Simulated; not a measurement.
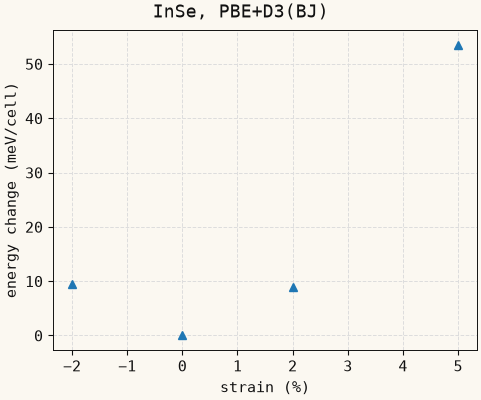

The figure shows the energy change against strain for InSe (a slab or sheet, periodic in two directions).

Cell as given: a = 4.027 Å, b = 4.027 Å, c = 36.721 Å, α = 90.00°, β = 90.00°, γ = 120.00°; 4 atoms.

How it was computed, with an electronic-structure code: a free-standing sheet under strain in its plane, atoms relaxed at each strain, energy counts from the given unstrained cell, the sheet is isolated along c, plane waves with PAW datasets, Γ-centred k mesh. Level: PBE with D3(BJ), no spin polarisation.

```json
{"setting": "wave cutoff", "value": "420 eV"}
{"setting": "k mesh", "value": "12×12×1"}
{"setting": "occupations", "value": "Gaussian"}
{"setting": "smearing width", "value": "0.02 eV"}
{"setting": "boundary", "value": "isolated"}
{"setting": "strain kind", "value": "along y"}
```

The numbers behind the figure:

```tsv
strain (%)	energy change (meV/cell)
-2	9.45
0	0.00
2	8.94
5	53.54
```

Note: structure snapped to symmetry; xc potential rough in thin density.

Wall times with 4 atoms in the input: PBE+D3(BJ) cell relaxation, 66 s; PBE+D3(BJ) relaxation (3 runs), 1.7 to 2.1 min each. They ran on 2 threads of Intel Xeon 6975P-C (Granite Rapids). The times give a sense of scale, and aren't a controlled comparison. The hosts were shared, so the times are rough. The program was a development build.
